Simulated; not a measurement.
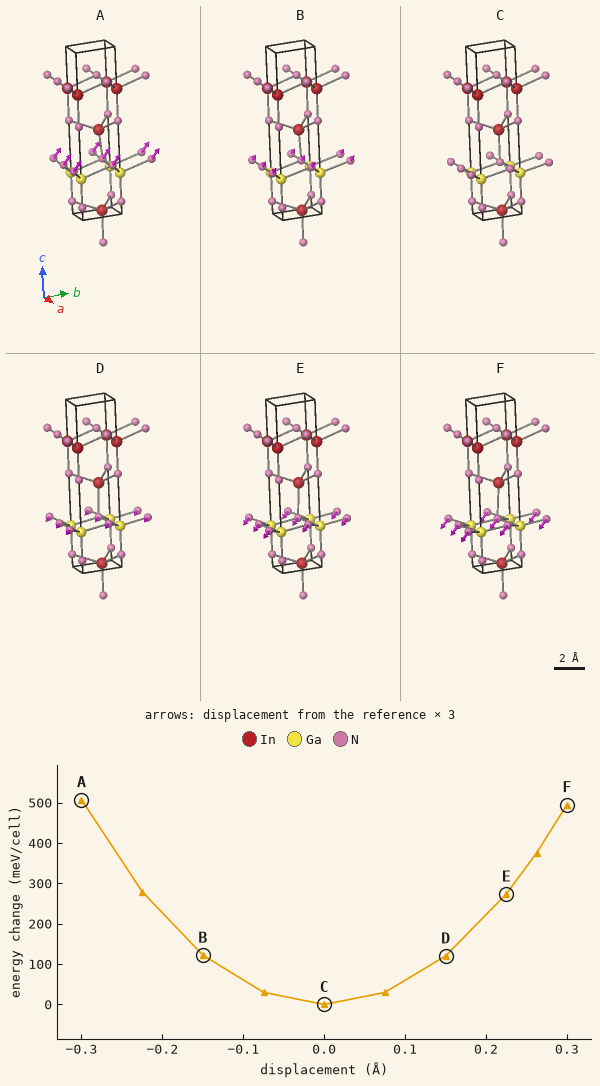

Solid In3GaN4 (P3m1): an N atom (one in each cell of 8 atoms) is moved towards the nearest copy of atom 5 (N) at 3.224 Å, all else fixed. The lettered frames are marked on the plot. Style: ball-and-stick. Shown: the cell of the calculation, slightly off an axis, with a slight tilt. Purple arrows: displacements from the reference.

All numbers below come from an electronic-structure code, DFT PBE, scalar-relativistic, plane waves, PAW. Settings: plane-wave cutoff 420 eV; k-point mesh 12 × 12 × 4; occupations gaussian; smearing width 0.15 eV; no spin polarisation. Energies (free energies at the smearing named) are counted from the relaxed crystal.

Describe the profile.

Answer. Of the computed points the lowest is at the displacement 0.00 Å, 0 meV/cell. The end points stand at 508 meV/cell (−0.30 Å) and 495 meV/cell (0.30 Å). A fit over the points gives a curvature at zero of about 11 eV/Å². The well is nearly symmetric. The distortion takes the space group from P3m1 to Cm.

Cost: 10 of the runs behind this (PBE single point; inputs of 8 atoms) took 19 to 45 s of wall time each (median 34 s), on 2 threads of Intel Xeon Platinum 8259CL (Skylake/Cascade Lake). The hosts were shared, and the program was a development build.
